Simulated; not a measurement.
# GdMgGa: density-of-states calculation (part 2 of 3)

Continued. System: GdMgGa (disordered cell, 18 atoms in the cell). Method: DFT PBEsol, scalar-relativistic, plane waves, PAW, spin-polarised; cutoff 420 eV, 2×2×2 k-mesh, Gaussian smearing of 0.05 eV, collinear spins. The structure derives from a Materials Project entry. It belongs to a series of runs on one base structure; here: the glass on a finer mesh.

Geometry of the input (Å; fractional positions):
```
7.4773  0.0000  0.0000
0.0000  7.4773  0.0000
0.0000  0.0000  7.4773
Ga 0.7939  0.3670  0.4329
Ga 0.3758  0.9987  0.6510
Ga 0.1755  0.2672  0.8980
Ga 0.2983  0.8437  0.3667
Ga 0.8827  0.8040  0.9285
Ga 0.3981  0.5112  0.9058
Gd 0.0694  0.6116  0.6460
Gd -0.0092  0.0868  0.2049
Gd 0.6206  0.6796  0.6381
Gd 0.6171  0.6517  0.2026
Gd 0.0673  0.5770  0.1996
Gd 0.9868  0.0764  0.6279
Mg 0.2712  0.8659  0.9715
Mg 0.3697  0.3468  0.5435
Mg 0.4062  0.2670  0.1771
Mg 0.7918  0.3828  -0.0966
Mg 0.6272  0.0419  0.4000
Mg 0.6235  0.0396  0.9240
```

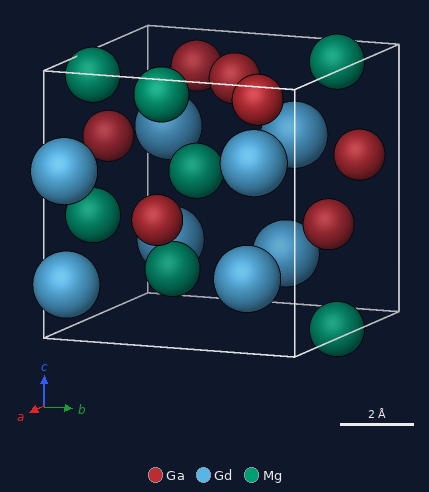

Figure 1. The structure as given in the input (spheres-only view of the cell of the calculation, seen slightly off an axis). An atom can appear more than once, as a periodic image.

### Output, continued
```
  k-point 0 ↑: bands = ["-65.3895", "-65.3007", "-65.2936", "-65.2485", "-65.0998", "-65.0315", "-34.9822", "-34.9430", "-34.9320", "-34.8867", "-34.8464", "-34.8089", "-32.3471", "-32.3334", "-32.3242", "-32.2627", "-32.2607", "-32.2411", "-32.2393", "-32.2262", "-32.2163", "-32.2005", "-32.1947", "-32.1778", "-32.0518", "-32.0420", "-32.0348", "-31.9921", "-31.9843", "-31.9537", "-12.7332", "-12.6668", "-12.5981", "-12.5935", "-12.5384", "-12.5091", "-12.4510", "-12.4242", "-12.3511", "-12.3181",
      "-12.2543", "-12.2426", "-12.2396", "-12.1928", "-12.1769", "-12.1390", "-12.0966", "-12.0937", "-4.5907", "-4.5225", "-4.4793", "-4.4620", "-4.4099", "-4.3993", "-4.3944", "-4.3774", "-4.3082", "-4.3037", "-4.2735", "-4.2535", "-4.2457", "-4.2106", "-4.2012", "-4.1978", "-4.1760", "-4.1606", "-4.1560", "-4.0921", "-4.0833", "-4.0770", "-4.0743", "-4.0614", "-4.0483", "-4.0421", "-4.0365", "-4.0247", "-4.0165", "-3.9945", "1.6860", "3.0009",
      "3.7099", "4.1906", "4.5478", "4.8962", "5.4939", "5.5018", "5.5100", "5.5168", "5.5256", "5.5311", "5.5367", "5.5453", "5.5501", "5.5512", "5.5541", "5.5599", "5.5610", "5.5648", "5.5671", "5.5697", "5.5731", "5.5768", "5.5814", "5.5827", "5.5907", "5.5945", "5.5981", "5.6006", "5.6105", "5.6207", "5.6254", "5.6263", "5.6288", "5.6363", "5.6477", "5.6562", "5.6578", "5.6708", "5.6721", "5.6769",
      "5.6772", "5.6802", "5.6846", "5.6886", "5.6936", "5.7072", "5.8915", "6.3356", "6.8228", "7.4443", "7.6119", "7.7363", "7.9301", "8.2033", "8.3469", "8.4981", "8.5149", "8.6937", "8.7631", "8.8450", "9.0007", "9.1026", "9.2942", "9.7367", "9.8933", "10.5117", "10.7865", "11.0660", "11.0846", "11.3554", "11.4143", "11.6433", "11.6529", "11.7429", "12.0146", "12.2522", "12.3675", "12.4680", "12.6026", "12.6778",
      "12.7891", "12.9363", "13.0965", "13.5247", "13.6369", "13.7547", "13.8898", "13.9686", "14.0829", "14.1754", "14.4512", "14.5689", "14.7930", "14.8653", "14.9425", "15.1040", "15.3089", "15.3961", "15.5581", "15.6862", "15.8139", "16.0823", "16.0832", "16.2735", "16.4622", "16.4809", "16.6928", "16.8415", "17.2595", "17.3492", "17.4701", "17.5501", "17.8051", "17.8978", "17.9605", "18.0986", "18.2586", "18.4173", "18.7112", "18.7981",
      "18.8565", "19.0156", "19.1919", "19.3421", "19.4585", "19.4688", "19.6768", "19.8075", "20.0674", "20.3241", "20.5005", "20.7911", "20.8395", "21.1928", "21.3356", "21.4053", "21.9669", "22.0665", "22.3018", "22.3974", "22.6068", "22.7242", "22.7866", "23.0437", "23.2310", "23.3981", "23.4871", "23.5352", "23.6457", "24.0027", "24.0328", "24.2640", "24.4778", "24.8000", "24.8757", "25.0433", "25.2492", "25.3133", "25.4990", "25.7275",
      "25.9436", "25.9856", "26.1334", "26.3363", "26.3836", "26.4961", "26.6136", "26.8005", "26.8582"]
  k-point 1 ↑: bands = ["-65.3895", "-65.3007", "-65.2936", "-65.2485", "-65.0998", "-65.0315", "-34.9813", "-34.9430", "-34.9325", "-34.8861", "-34.8469", "-34.8095", "-32.3471", "-32.3334", "-32.3242", "-32.2627", "-32.2607", "-32.2412", "-32.2393", "-32.2262", "-32.2163", "-32.2005", "-32.1947", "-32.1778", "-32.0518", "-32.0420", "-32.0348", "-31.9921", "-31.9843", "-31.9537", "-12.6963", "-12.6222", "-12.5879", "-12.5531", "-12.5400", "-12.5082", "-12.4556", "-12.4217", "-12.3483", "-12.3212",
      "-12.2969", "-12.2571", "-12.2400", "-12.1903", "-12.1807", "-12.1435", "-12.1414", "-12.1300", "-4.5906", "-4.5224", "-4.4797", "-4.4617", "-4.4102", "-4.3992", "-4.3951", "-4.3776", "-4.3081", "-4.3043", "-4.2732", "-4.2533", "-4.2451", "-4.2107", "-4.2009", "-4.1980", "-4.1751", "-4.1613", "-4.1566", "-4.0918", "-4.0820", "-4.0780", "-4.0742", "-4.0614", "-4.0483", "-4.0416", "-4.0374", "-4.0246", "-4.0177", "-3.9944", "2.0248", "2.5433",
      "3.8067", "4.0064", "4.6940", "4.9855", "5.4811", "5.5072", "5.5180", "5.5190", "5.5228", "5.5355", "5.5413", "5.5440", "5.5473", "5.5505", "5.5536", "5.5573", "5.5581", "5.5630", "5.5668", "5.5702", "5.5724", "5.5770", "5.5787", "5.5830", "5.5888", "5.5954", "5.5973", "5.6065", "5.6092", "5.6168", "5.6234", "5.6266", "5.6275", "5.6286", "5.6457", "5.6505", "5.6565", "5.6634", "5.6676", "5.6716",
      "5.6721", "5.6763", "5.6810", "5.6850", "5.6983", "5.7218", "6.2467", "6.5417", "6.6931", "7.0255", "7.3052", "7.7970", "7.9902", "8.1662", "8.2827", "8.4165", "8.5531", "8.9053", "9.0172", "9.2349", "9.6505", "9.8786", "9.8920", "10.0576", "10.2170", "10.3147", "10.4653", "10.5688", "10.5967", "10.7646", "11.2873", "11.3033", "11.4563", "11.6332", "11.8288", "11.9195", "12.0346", "12.1087", "12.3576", "12.4498",
      "12.5323", "12.7451", "12.8088", "12.9113", "13.1943", "13.3803", "13.5777", "13.7674", "14.1726", "14.3081", "14.5326", "14.6236", "14.6749", "14.9942", "15.1022", "15.1281", "15.3946", "15.4846", "15.5062", "15.6814", "15.9648", "16.0651", "16.2218", "16.4979", "16.6914", "16.9389", "17.0500", "17.1416", "17.2128", "17.3150", "17.4894", "17.7906", "17.8939", "18.1688", "18.2738", "18.4887", "18.5269", "18.6765", "18.8104", "18.9173",
      "19.2675", "19.4389", "19.6336", "19.7938", "19.9329", "20.0665", "20.2453", "20.3670", "20.5187", "20.5898", "20.8371", "21.0206", "21.1598", "21.2824", "21.3721", "21.5315", "21.8753", "22.0752", "22.1143", "22.3658", "22.4059", "22.5280", "22.7067", "22.8762", "23.0786", "23.1858", "23.3716", "23.5731", "23.6537", "23.8722", "24.0867", "24.2003", "24.2483", "24.3794", "24.5753", "24.6711", "24.9179", "24.9418", "25.0426", "25.1495",
      "25.3090", "25.4027", "25.7572", "25.9046", "25.9226", "26.1883", "26.2563", "26.4400", "26.4836"]
  k-point 2 ↑: bands = ["-65.3895", "-65.3007", "-65.2936", "-65.2485", "-65.0998", "-65.0315", "-34.9817", "-34.9414", "-34.9338", "-34.8866", "-34.8467", "-34.8089", "-32.3471", "-32.3334", "-32.3242", "-32.2627", "-32.2607", "-32.2411", "-32.2393", "-32.2262", "-32.2163", "-32.2005", "-32.1947", "-32.1778", "-32.0518", "-32.0420", "-32.0348", "-31.9921", "-31.9843", "-31.9537", "-12.7273", "-12.6723", "-12.5955", "-12.5935", "-12.5287", "-12.4619", "-12.4251", "-12.3826", "-12.3577", "-12.3192",
      "-12.3117", "-12.2541", "-12.2388", "-12.2347", "-12.1922", "-12.1388", "-12.0975", "-12.0941", "-4.5906", "-4.5225", "-4.4791", "-4.4617", "-4.4096", "-4.3990", "-4.3935", "-4.3802", "-4.3082", "-4.3042", "-4.2733", "-4.2535", "-4.2456", "-4.2105", "-4.2010", "-4.1973", "-4.1759", "-4.1605", "-4.1561", "-4.0926", "-4.0820", "-4.0779", "-4.0742", "-4.0616", "-4.0482", "-4.0422", "-4.0365", "-4.0248", "-4.0168", "-3.9943", "2.1049", "2.4179",
      "3.7649", "3.9539", "4.7117", "5.1015", "5.4953", "5.5000", "5.5085", "5.5246", "5.5299", "5.5343", "5.5372", "5.5437", "5.5473", "5.5499", "5.5540", "5.5592", "5.5600", "5.5615", "5.5669", "5.5694", "5.5732", "5.5787", "5.5805", "5.5831", "5.5855", "5.5934", "5.6016", "5.6056", "5.6113", "5.6197", "5.6243", "5.6270", "5.6324", "5.6350", "5.6553", "5.6576", "5.6627", "5.6669", "5.6692", "5.6742",
      "5.6777", "5.6787", "5.6820", "5.6861", "5.6896", "5.7149", "6.2812", "6.5173", "6.6876", "6.7605", "7.0709", "7.5772", "7.9830", "8.2095", "8.4482", "8.5141", "8.8679", "8.9324", "9.1699", "9.2326", "9.4612", "9.5322", "9.6192", "9.8406", "10.1172", "10.2628", "10.4347", "10.5969", "10.6926", "10.9534", "11.1715", "11.3195", "11.6552", "11.7419", "11.8811", "12.2574", "12.3413", "12.4102", "12.5646", "12.7431",
      "12.8091", "12.9642", "13.0531", "13.3719", "13.4635", "13.6277", "13.7530", "13.8203", "14.0907", "14.1423", "14.3351", "14.5703", "14.6926", "14.8075", "14.9296", "15.0838", "15.1229", "15.2536", "15.3284", "15.5084", "15.6753", "15.8030", "15.9778", "16.1655", "16.2536", "16.5544", "16.9953", "17.3173", "17.3684", "17.5809", "17.7629", "17.7817", "18.0740", "18.1492", "18.3589", "18.3866", "18.6201", "18.6369", "18.9844", "19.0422",
      "19.2148", "19.2503", "19.4561", "19.7118", "19.7852", "19.8415", "20.0554", "20.1928", "20.3419", "20.4397", "20.6099", "20.6741", "20.7619", "20.9176", "21.1591", "21.5043", "21.6160", "21.7679", "21.9127", "22.2374", "22.4354", "22.4814", "22.7046", "23.0399", "23.1887", "23.4122", "23.5148", "23.6514", "23.7606", "23.8316", "24.1428", "24.2889", "24.3354", "24.4652", "24.6335", "24.8380", "25.0285", "25.1702", "25.3976", "25.5805",
      "25.7166", "25.8330", "25.9498", "25.9939", "26.1368", "26.1998", "26.3066", "26.4599", "26.6407"]
  k-point 7 ↓: bands = ["-65.3856", "-65.3015", "-65.2882", "-65.2429", "-65.0995", "-65.0305", "-32.3435", "-32.3308", "-32.3164", "-32.2626", "-32.2499", "-32.2418", "-32.2366", "-32.2279", "-32.2114", "-32.1921", "-32.1840", "-32.1764", "-32.0503", "-32.0423", "-32.0361", "-31.9910", "-31.9837", "-31.9545", "-31.8799", "-31.8448", "-31.8240", "-31.7852", "-31.7507", "-31.7070", "-10.4476", "-10.3414", "-10.2935", "-10.2826", "-10.2220", "-10.1935", "-10.1523", "-10.1016", "-10.0825", "-10.0564",
      "-10.0187", "-9.9728", "-9.9644", "-9.9324", "-9.9273", "-9.8746", "-9.8192", "-9.8104", "-4.5939", "-4.5174", "-4.4827", "-4.4611", "-4.4060", "-4.3978", "-4.3878", "-4.3784", "-4.3023", "-4.3002", "-4.2730", "-4.2566", "-4.2483", "-4.2128", "-4.1985", "-4.1955", "-4.1773", "-4.1581", "-4.1523", "-4.0875", "-4.0848", "-4.0815", "-4.0763", "-4.0617", "-4.0504", "-4.0429", "-4.0381", "-4.0258", "-4.0145", "-3.9942", "2.4225", "2.8053",
      "3.9339", "4.0435", "4.1818", "5.1812", "5.7203", "6.6254", "7.1976", "8.0937", "8.3231", "8.5238", "8.6371", "8.8681", "8.9801", "9.0217", "9.1428", "9.2905", "9.3774", "9.4642", "9.5990", "9.6343", "10.0027", "10.1167", "10.2658", "10.3055", "10.4351", "10.4782", "10.5318", "10.5773", "10.5871", "10.6104", "10.6247", "10.6291", "10.6384", "10.6538", "10.6585", "10.6753", "10.6821", "10.6882", "10.6986", "10.7024",
      "10.7145", "10.7195", "10.7251", "10.7333", "10.7416", "10.7536", "10.7538", "10.7688", "10.7707", "10.7864", "10.7909", "10.7968", "10.8141", "10.8236", "10.8332", "10.8376", "10.8526", "10.8560", "10.8673", "10.8783", "10.8886", "10.8977", "10.9055", "10.9279", "10.9670", "10.9969", "11.1318", "11.1753", "11.3879", "11.5607", "11.6991", "11.8566", "11.8715", "12.0816", "12.1986", "12.3025", "12.3900", "12.6895", "12.8385", "12.9331",
      "13.0698", "13.3980", "13.5868", "13.6281", "13.9120", "14.0340", "14.5291", "14.6381", "14.9669", "15.1547", "15.2320", "15.3063", "15.4756", "15.5643", "15.7328", "16.0423", "16.0753", "16.2174", "16.3676", "16.5560", "16.6842", "16.8674", "16.9445", "17.3613", "17.3641", "17.5065", "17.6463", "17.7532", "17.8751", "17.9863", "18.1476", "18.3823", "18.5244", "18.7509", "18.8016", "19.0787", "19.3360", "19.5410", "19.7975", "19.8477",
      "20.0937", "20.1349", "20.2704", "20.4091", "20.4351", "20.6731", "20.8565", "20.9666", "21.0712", "21.1389", "21.2483", "21.4275", "21.7604", "21.9301", "21.9797", "22.1128", "22.2275", "22.3979", "22.6293", "22.7211", "22.8470", "22.9118", "23.2300", "23.3879", "23.4952", "23.5784", "23.6350", "23.7977", "24.1412", "24.3255", "24.5641", "24.7664", "24.8228", "24.9192", "24.9781", "25.1681", "25.2866", "25.5061", "25.5203", "25.6543",
      "25.9015", "25.9405", "26.0246", "26.1736", "26.2465", "26.3653", "26.3905", "26.4534", "26.5738"]
```

The PBEsol single point behind this (18 atoms in its input) needed 82 s of wall time on 8 threads of Arm Neoverse V1, with a peak memory of 3.6 GiB. Command: `dft run input.yaml --threads 8 --pin off --max-ram 14336MiB --backend cpu --events-out ev --progress --plain --runs-dir out`. The host was shared, and the program was a development build.
